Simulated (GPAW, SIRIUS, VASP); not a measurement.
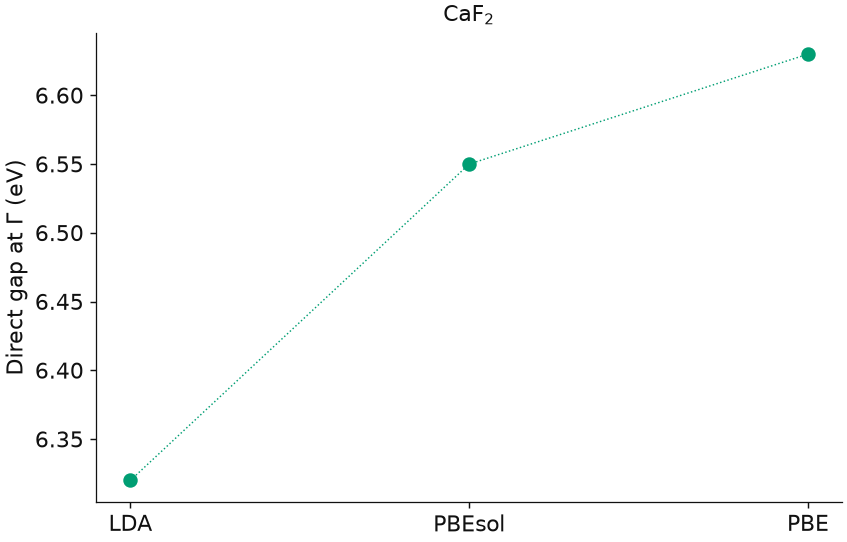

Direct gap at Γ, by several methods on one cell of CaF₂, space group Pmc2_1 (No. 26), 6 atoms in the cell; a = 3.53 Å, b = 4.17 Å, c = 5.98 Å, α = 90.00°, β = 90.00°, γ = 90.00°. All runs are without spin-orbit coupling and carry no moments. The smallest gap is indirect or lies off these points.

Q: How do the methods rank at Γ?

A: From low to high: LDA 6.32, PBEsol 6.55, PBE 6.63 eV. Too close to rank are PBEsol against PBE (different programs, potentials and cutoffs).

```csv
method,program,Γ (eV)
LDA,GPAW,6.32
PBEsol,SIRIUS LAPW,6.55
PBE,VASP,6.63
```

Settings. LDA: the program's PAW data sets (release 1.2.1) made for this functional, 5×4×3 k mesh, 800 eV cutoff, Fermi-Dirac smearing of 0.05 eV (GPAW 26.7.0). PBEsol: all-electron FP-LAPW, 8×7×5 k mesh, Fermi-Dirac smearing of 0.05 eV (SIRIUS 7.12.0). PBE: VASP PAW PBE potentials, release 64 (Ca_sv, F), 8×7×5 k mesh, 520 eV cutoff, Gaussian smearing of 0.05 eV (VASP 6.6.1).

The runs come from different programs and meshes, which adds differences of its own. LDA, GGA and most meta-GGA functionals understate gaps. The usual form of CaF2 is fluorite. Over all k points computed the smallest gap is 5.93 eV in LDA, 6.16 eV in PBEsol and 6.26 eV in PBE (mesh alone), and a mesh with an odd division can miss a smaller one.

Wall times with 6 atoms in the input: LDA band structure in GPAW, 7.2 min on one thread of Intel Xeon at 2.5 GHz (Skylake/Cascade Lake). Each time covers all that its run computed. The hosts were shared with other jobs, which can slow a run.
